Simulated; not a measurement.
**LaNi$_{2}$Si$_{2}$: a changed input and its effect**

System: LaNi$_{2}$Si$_{2}$ (P1, 5 atoms in the cell).
Method of run 1: Kohn-Sham DFT of a periodic cell, PBE, built-in PAW, spin-polarised.

The structure derives from an entry of the Crystallography Open Database. Text and figures count atoms from 1; the logs count them from 0 in places.

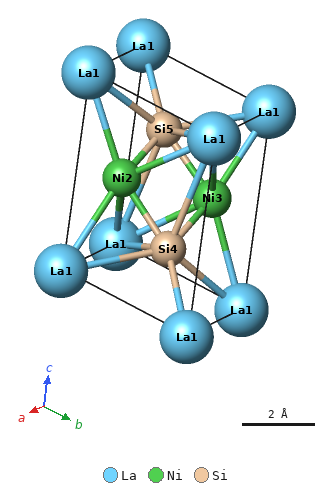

The input geometry (ball-and-stick view of the reduced cell, seen slightly off an axis; atoms are numbered from 1 in the order of the input).

**Input file, run 1**
```yaml
crystal:
  lattice:
    - [-2.0515, 2.0515, 4.849]
    - [2.0515, -2.0515, 4.849]
    - [2.0515, 2.0515, -4.849]
  atoms:
    - { symbol: La, position: [-0.009068, 0.003335, 0.005416] }
    - { symbol: Ni, position: [0.247481, 0.742939, 0.482573], spin: 1.0 }
    - { symbol: Ni, position: [0.756219, 0.259744, 0.5078], spin: 1.0 }
    - { symbol: Si, position: [0.617759, 0.621589, -0.017202] }
    - { symbol: Si, position: [0.371258, 0.369627, -0.001681] }
hamiltonian:
  xc: pbe
  pseudopotentials: { kind: paw }
magnetization:
  spin_polarized: true
kpoints:
  mp_grid: { grid: [9, 9, 9] }
scf:
  occupations: { method: fermi_dirac, width: 0.05 }
output:
  forces: true
  stress: true
  eigenvalues: true
```

Command:
```bash
dft run input.yaml --threads 2 --pin off --max-ram 5120MiB --backend cpu --events-out ev --progress --plain --runs-dir out
```

Hardware: 2 threads of Arm Neoverse V1, 24 GiB of memory available, shared host.

**Output, shortened to warnings, some set-up lines, iterations and results (run 1)**
```
WARN: the starting moments were not kept: the SCF closed with an absolute magnetisation of 3.5e-6 μB, where they sum to 2 μB in size (2 sites). That is at most 0.1 of that sum. Measured as dr2_m measures the in/out step, that magnetisation stands 1.0e-11 eV from none, at or under the dr2_threshold of 1.0e-7 eV: it is no larger than a step whose dr2_m would equal this threshold. The system may …
Basis set: ecut = 420 eV, 1629 PW (Γ), exchange–correlation on 80×80×80 points (8 copies of the dense FFT grid, shifted against one another)
Symmetry: 1 space group operations
k-points: 365 of 729 (time reversal used)
Initial density: superposition of atomic densities (chi_scale 0.1, normalization cell, long waves kept (reshape's long-wave potential 0.00 eV rms))
[...]
SCF iter   1: F=—  HF=-19207.390363 eV  |F-HF|=—  |Δ(HF+E_count)|=         —  Δρ=9.02e-2 (↑9.02e-2 ↓7.17e-2)  dr2=1.80e1  dr2_m=1.88e-1  M=1.462 μB ∫|m|=1.702 μB  β_m=0.30  …
SCF iter   2: F=—  HF=-19201.851890 eV  |F-HF|=—  |Δ(HF+E_count)|=    5.54e0  Δρ=4.68e-2 (↑1.47e-2 ↓4.68e-2)  dr2=1.07e0  dr2_m=4.24e-1  M=1.149 μB ∫|m|=1.222 μB  β_m=0.27  …
SCF iter   3: F=—  HF=-19202.807220 eV  |F-HF|=—  |Δ(HF+E_count)|=   9.55e-1  Δρ=2.84e-2 (↑1.65e-2 ↓2.84e-2)  dr2=3.68e-1  dr2_m=3.03e-1  M=1.124 μB ∫|m|=1.195 μB  β_m=0.44  …
SCF iter   4: F=—  HF=-19204.342867 eV  |F-HF|=—  |Δ(HF+E_count)|=    1.54e0  Δρ=4.84e-2 (↑9.76e-3 ↓4.84e-2)  dr2=1.04e0  dr2_m=5.98e-1  M=0.495 μB ∫|m|=0.574 μB  β_m=0.25  …
SCF iter   5: F=—  HF=-19204.666345 eV  |F-HF|=—  |Δ(HF+E_count)|=   3.23e-1  Δρ=2.63e-2 (↑1.59e-2 ↓2.63e-2)  dr2=1.27e-1  dr2_m=3.23e-1  M=0.388 μB ∫|m|=0.468 μB  β_m=0.50  …
[... 7 lines ...]
SCF iter  13: F=—  HF=-19204.990921 eV  |F-HF|=—  |Δ(HF+E_count)|=   1.20e-7  Δρ=1.95e-5 (↑1.56e-5 ↓1.95e-5)  dr2=8.35e-7  dr2_m=3.44e-9  M=-0.000 μB ∫|m|=0.000 μB  β_m=0.81  …
SCF iter  14: F=—  HF=-19204.990921 eV  |F-HF|=—  |Δ(HF+E_count)|=   2.44e-8  Δρ=1.08e-5 (↑8.63e-6 ↓1.08e-5)  dr2=2.52e-7  dr2_m=1.04e-9  M=-0.000 μB ∫|m|=0.000 μB  β_m=0.90  …
SCF iter  15: F=—  HF=-19204.990921 eV  |F-HF|=—  |Δ(HF+E_count)|=   1.99e-8  Δρ=2.56e-6 (↑2.13e-6 ↓2.56e-6)  dr2=1.38e-8  dr2_m=6.97e-11  M=-0.000 μB ∫|m|=0.000 μB  β_m=0.80 …
SCF iter  16: F=-19204.990921 eV  HF=-19204.990921 eV  |F-HF|=2.05e-9  |Δ(HF+E_count)|=  7.57e-10  Δρ=8.88e-7 (↑8.00e-7 ↓8.88e-7)  dr2=2.08e-9  dr2_m=4.37e-12  M=-0.000 μB …
SCF 1 converged in 16 iterations: F = -19204.990921 eV  dr2 = 2.08e-9
WARN: the starting moments were not kept: the SCF closed with an absolute magnetisation of 3.5e-6 μB, where they sum to 2 μB in size (2 sites). That is at most 0.1 of that sum. Measured as dr2_m measures the in/out step, that magnetisation stands 1.0e-11 eV from none, at or under the dr2_threshold …
SCF converged after 16 iterations
Magnetization: -0.0000 μB (27.5000 up, 27.5000 down)
Absolute magnetization: 0.0000 μB (∫|ρ↑−ρ↓|, with the PAW one-centre terms)
Spin contamination: 0.0000 ħ² per cell (⟨S²⟩ above its minimum at these occupations)
Per-site moments (μB) at R_I (Å): [(5.465872152282447e-8, 1.2772582598456854), (-1.4121686849839504e-6, 0.9540403446245449), (-1.2350540830738511e-6, 0.9643270007920767), (6.133408279119637e-8, 0.9669238304017888), (4.412922325368994e-8, 0.9540403446245449)]
Free energy (F): -19204.990921 eV
Harris-Foulkes:  -19204.990921 eV  (|F-HF|=2.05e-9)
Internal energy: -19204.960996 eV  (E = F + TS)
E sigma→0 (E₀):  -19204.975958 eV
Entropy (-TS):   -0.029925 eV (-5.985 meV/atom)
Fermi energy:    13.175937 eV
--- Per-component energies (eV) ---
  E_band       = -697.626471
  E_kinetic    = 845.416118
  E_local      = -10166.837067  (includes V_loc(G=0)·N_el)
  E_nonlocal   = 1418.544696
  E_hartree    = 4397.308244
[...]
```

The input of run 2 differs as follows (lines with − go, lines with + come):
```diff
-    - { symbol: La, position: [-0.009068, 0.003335, 0.005416] }
-    - { symbol: Ni, position: [0.247481, 0.742939, 0.482573], spin: 1.0 }
-    - { symbol: Ni, position: [0.756219, 0.259744, 0.5078], spin: 1.0 }
-    - { symbol: Si, position: [0.617759, 0.621589, -0.017202] }
-    - { symbol: Si, position: [0.371258, 0.369627, -0.001681] }
+    - { symbol: La, position: [0.0, 0.0, 0.0] }
+    - { symbol: Ni, position: [0.25, 0.75, 0.5], spin: 1.0 }
+    - { symbol: Ni, position: [0.75, 0.25, 0.5], spin: 1.0 }
+    - { symbol: Si, position: [0.625, 0.625, 0.0] }
+    - { symbol: Si, position: [0.375, 0.375, 0.0] }
```

Predict how the results change.

With the same functional and potentials, run 2 lies 2.2 meV per atom lower. The pressure goes from 0.78 to 0.17 GPa. The largest force goes from 0.680 to 0.831 eV/Å. The number of SCF iterations is the same. The irreducible k-points go from 365 to 75. On the same kind of shared host run 2 took about 0.13 times as long.

**Output, shortened to warnings, some set-up lines, iterations and results (run 2)**
```
WARN: the starting moments were not kept: the SCF closed with an absolute magnetisation of 3.7e-6 μB, where they sum to 2 μB in size (2 sites). That is at most 0.1 of that sum. Measured as dr2_m measures the in/out step, that magnetisation stands 1.2e-11 eV from none, at or under the dr2_threshold of 1.0e-7 eV: it is no larger than a step whose dr2_m would equal this threshold. The system may …
Basis set: ecut = 420 eV, 1629 PW (Γ), exchange–correlation on 80×80×80 points (8 copies of the dense FFT grid, shifted against one another)
Symmetry: 16 space group operations
k-points: 75 of 729
Initial density: superposition of atomic densities (chi_scale 0.1, normalization cell, long waves kept (reshape's long-wave potential 0.00 eV rms))
[...]
SCF iter   1: F=—  HF=-19207.416496 eV  |F-HF|=—  |Δ(HF+E_count)|=         —  Δρ=9.10e-2 (↑9.10e-2 ↓6.99e-2)  dr2=1.81e1  dr2_m=2.01e-1  M=1.412 μB ∫|m|=1.678 μB  β_m=0.30  …
SCF iter   2: F=—  HF=-19201.970296 eV  |F-HF|=—  |Δ(HF+E_count)|=    5.45e0  Δρ=4.46e-2 (↑1.47e-2 ↓4.46e-2)  dr2=1.04e0  dr2_m=3.53e-1  M=1.185 μB ∫|m|=1.268 μB  β_m=0.27  …
SCF iter   3: F=—  HF=-19202.899051 eV  |F-HF|=—  |Δ(HF+E_count)|=   9.29e-1  Δρ=2.66e-2 (↑1.51e-2 ↓2.66e-2)  dr2=3.74e-1  dr2_m=2.48e-1  M=1.165 μB ∫|m|=1.248 μB  β_m=0.45  …
SCF iter   4: F=—  HF=-19204.333686 eV  |F-HF|=—  |Δ(HF+E_count)|=    1.43e0  Δρ=4.64e-2 (↑9.23e-3 ↓4.64e-2)  dr2=9.31e-1  dr2_m=5.43e-1  M=0.581 μB ∫|m|=0.663 μB  β_m=0.57  …
SCF iter   5: F=-19196.217358 eV  HF=-19206.699657 eV  |F-HF|=1.05e1  |Δ(HF+E_count)|=    2.37e0  Δρ=6.38e-2 (↑6.35e-2 ↓6.38e-2)  dr2=9.49e0  dr2_m=3.89e-2  M=0.899 μB …
[... 7 lines ...]
SCF iter  13: F=-19205.001902 eV  HF=-19205.001902 eV  |F-HF|=4.87e-7  |Δ(HF+E_count)|=   1.54e-6  Δρ=2.71e-5 (↑2.71e-5 ↓6.86e-6)  dr2=8.58e-7  dr2_m=8.99e-8  M=0.000 μB …
SCF iter  14: F=-19205.001902 eV  HF=-19205.001902 eV  |F-HF|=3.87e-8  |Δ(HF+E_count)|=   8.65e-8  Δρ=5.38e-6 (↑5.38e-6 ↓3.78e-6)  dr2=5.09e-8  dr2_m=5.47e-10  M=-0.000 μB …
SCF iter  15: F=-19205.001902 eV  HF=-19205.001902 eV  |F-HF|=1.08e-8  |Δ(HF+E_count)|=  9.71e-10  Δρ=2.39e-6 (↑1.74e-6 ↓2.39e-6)  dr2=9.76e-9  dr2_m=8.62e-11  M=-0.000 μB …
SCF iter  16: F=-19205.001902 eV  HF=-19205.001902 eV  |F-HF|=2.47e-10  |Δ(HF+E_count)|=   1.15e-9  Δρ=4.17e-7 (↑3.14e-7 ↓4.17e-7)  dr2=4.12e-10  dr2_m=4.15e-12  M=-0.000 μB …
SCF 1 converged in 16 iterations: F = -19205.001902 eV  dr2 = 4.12e-10
at 1 of the mixer's solves, the last at iteration 4, it left a direction of its history that read negative out of its fit and stepped the other way along it
WARN: the starting moments were not kept: the SCF closed with an absolute magnetisation of 3.7e-6 μB, where they sum to 2 μB in size (2 sites). That is at most 0.1 of that sum. Measured as dr2_m measures the in/out step, that magnetisation stands 1.2e-11 eV from none, at or under the dr2_threshold …
SCF converged after 16 iterations
Magnetization: -0.0000 μB (27.5000 up, 27.5000 down)
Absolute magnetization: 0.0000 μB (∫|ρ↑−ρ↓|, with the PAW one-centre terms)
Spin contamination: 0.0000 ħ² per cell (⟨S²⟩ above its minimum at these occupations)
Per-site moments (μB) at R_I (Å): [(5.605574231790111e-8, 1.297038972679846), (-1.512186807770947e-6, 0.9829453760185904), (-1.512186807813044e-6, 0.9829453760185904), (5.856052749971835e-8, 0.9829453760185904), (5.856052749931903e-8, 0.9829453760185904)]
Free energy (F): -19205.001902 eV
Harris-Foulkes:  -19205.001902 eV  (|F-HF|=2.47e-10)
Internal energy: -19204.971982 eV  (E = F + TS)
E sigma→0 (E₀):  -19204.986942 eV
Entropy (-TS):   -0.029920 eV (-5.984 meV/atom)
Fermi energy:    13.155005 eV
--- Per-component energies (eV) ---
  E_band       = -696.537593
[...]
```

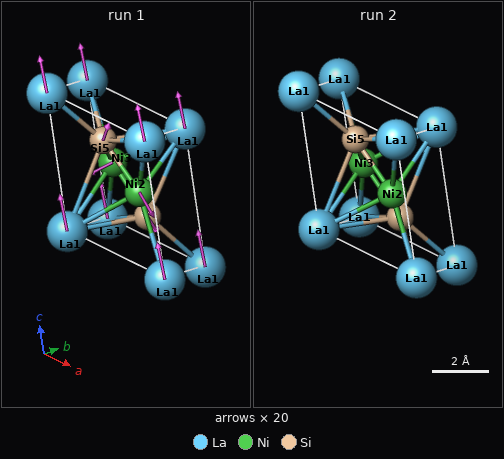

The two input geometries at one scale (ball-and-stick view of the reduced cell, seen slightly off an axis). The pink arrows on the first give the shifts of the atoms relative to the cell, with their mean removed, magnified 20 times. The atom that moves furthest is the La atom (0.071 Å). By element the largest moves are La 0.071 Å, Ni 0.055 Å, Si 0.046 Å. (The mean shift of all atoms is removed.) The cell stays as it was. Among the contacts that change: La–Ni 3.299 → 3.176 Å, La–Si 3.239 → 3.144 Å, La–Ni 3.263 → 3.176 Å, La–Si 3.552 → 3.637 Å.

**The two runs side by side**

```tsv
quantity	run 1	run 2
outcome	converged	converged
free energy per atom (eV)	−3840.9982	−3841.0004
energy per atom, smearing taken to zero (eV)	−3840.9952	−3840.9974
gap on the mesh (eV)	0.00	0.00
net moment of the cell (μB)	0.00	0.00
absolute moment of the cell (μB)	0.00	0.00
pressure (GPa)	0.78	0.17
largest force (eV/Å)	0.680	0.831
SCF iterations	16	16
irreducible k-points	365	75
plane waves at Γ	1629	1629
wall time (shared host)	4.2 min	32 s
```

For both runs: Warnings: starting moments were lost or changed.
